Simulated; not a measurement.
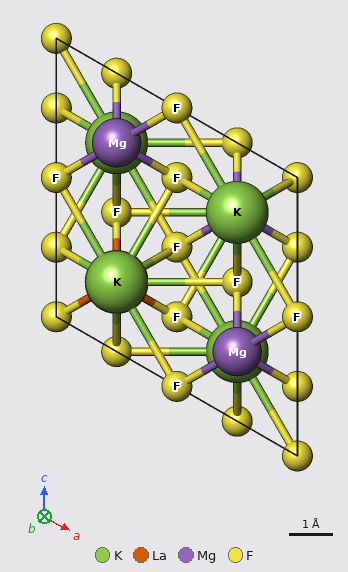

A defect cell of composition K$_{4}$LaMg$_{3}$F$_{12}$, before the relaxation. Style: ball-and-stick. Shown: the cell of the calculation (origin shifted), along the b axis.

All numbers below come from an electronic-structure code, DFT PBE, scalar-relativistic, plane waves, PAW.

The input:
```yaml
crystal:
  lattice:
    - [-4.0538823376, 4.0538823376, 4.0538823376]
    - [4.0538823376, -4.0538823376, 4.0538823376]
    - [4.0538823376, 4.0538823376, -4.0538823376]
  atoms:
    - { symbol: K, position: [0.5, 0.5, 0.5] }
    - { symbol: K, position: [0.0, 0.0, 0.5] }
    - { symbol: K, position: [0.0, 0.5, 0.0] }
    - { symbol: K, position: [0.5, 0.0, 0.0] }
    - { symbol: La, position: [0.5, 0.5, 0.0], spin: 0.143 }
    - { symbol: Mg, position: [0.0, 0.0, 0.0] }
    - { symbol: Mg, position: [0.0, 0.5, 0.5] }
    - { symbol: Mg, position: [0.5, 0.0, 0.5] }
    - { symbol: F, position: [0.25, 0.0, 0.25] }
    - { symbol: F, position: [0.75, 0.5, 0.25], spin: 0.143 }
    - { symbol: F, position: [0.75, 0.0, 0.75] }
    - { symbol: F, position: [0.25, 0.5, 0.75], spin: 0.143 }
    - { symbol: F, position: [0.75, 0.25, 0.5] }
    - { symbol: F, position: [0.25, 0.75, 0.5] }
    - { symbol: F, position: [0.25, 0.25, 0.0], spin: 0.143 }
    - { symbol: F, position: [0.75, 0.75, 0.0], spin: 0.143 }
    - { symbol: F, position: [0.0, 0.25, 0.25] }
    - { symbol: F, position: [0.5, 0.75, 0.25], spin: 0.143 }
    - { symbol: F, position: [0.5, 0.25, 0.75], spin: 0.143 }
    - { symbol: F, position: [0.0, 0.75, 0.75] }
  host:
    lattice:
      - [4.0538823376, 0.0, 0.0]
      - [0.0, 4.0538823376, 0.0]
      - [0.0, 0.0, 4.0538823376]
    atoms:
      - { symbol: K, position: [0.5, 0.5, 0.5] }
      - { symbol: Mg, position: [0.0, 0.0, 0.0] }
      - { symbol: F, position: [0.0, 0.5, 0.0] }
      - { symbol: F, position: [0.0, 0.0, 0.5] }
      - { symbol: F, position: [0.5, 0.0, 0.0] }
basis:
  ecutwfc: 420
  xc_grid: 2
kpoints:
  mp_grid: { grid: [2, 2, 2], shift: [0.5, 0.5, 0.5] }
hamiltonian:
  xc: pbe
scf:
  occupations: { method: gaussian, width: 0.02 }
  lower_state_search: "off"
output:
  forces: true
  stress: false
  eigenvalues: true
  populations: true
  charged_corrections:
    defect_position: [0.5, 0.5, 0.0]
    epsilon: [[7.2368, 0.0, 0.0], [0.0, 7.2368, 0.0], [0.0, 0.0, 7.2368]]
  write_density: true
  write_potential: true
  elf: true
  volumetric_format: npy
magnetization:
  spin_polarized: true
relax:
  adjacent_minimum: "off"
  f_tol: 0.03
  max_steps: 40
```

Command:
```bash
dft run input.yaml --threads 8 --pin off --max-ram 14336MiB --backend cpu --events-out ev --progress --plain --runs-dir out
```

### What does the optimiser find from here?

The largest moves, 0.20 Å, are those of F10, F12, F15, F16, F18 and F19. F10 goes along [1 0 1]. Mg and K and La stay in place. The cell stays as it was. Near-neighbour distances that change, for instance: La5–F10 2.027 → 2.223 Å, Mg6–F15 2.027 → 1.831 Å, K1–F10 2.867 → 2.873 Å. Among the angles between lasting bonds that change: K1–F18–K4 180.0° → 172.2°, K1–F18–Mg8 90.0° → 93.9°, K1–F18–La5 90.0° → 86.1°. Over 3 accepted moves (4 points after the start) the energy falls by 3.140 eV per cell of the calculation. Largest force component: 5.9 eV/Å at the start, 0.023 eV/Å at the end. 1 step only repeated the SCF at the same geometry. The run took 12 s on 8 threads of Arm Neoverse V1, with other jobs on the host, peak memory 0.85 GiB.

The end point in the same view:

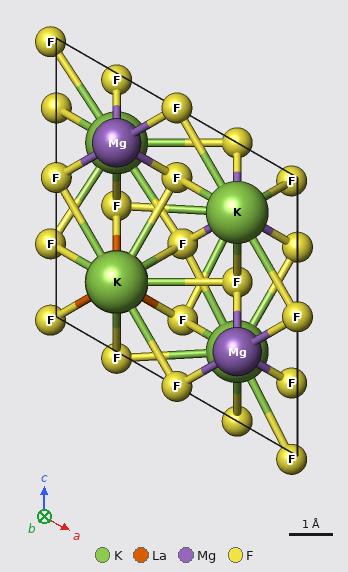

Limits of the set-up: the k-point mesh may be coarse for a cell with partly filled bands; the periodic images lie only 7.0 Å apart, so the values are limited by the cell's size.
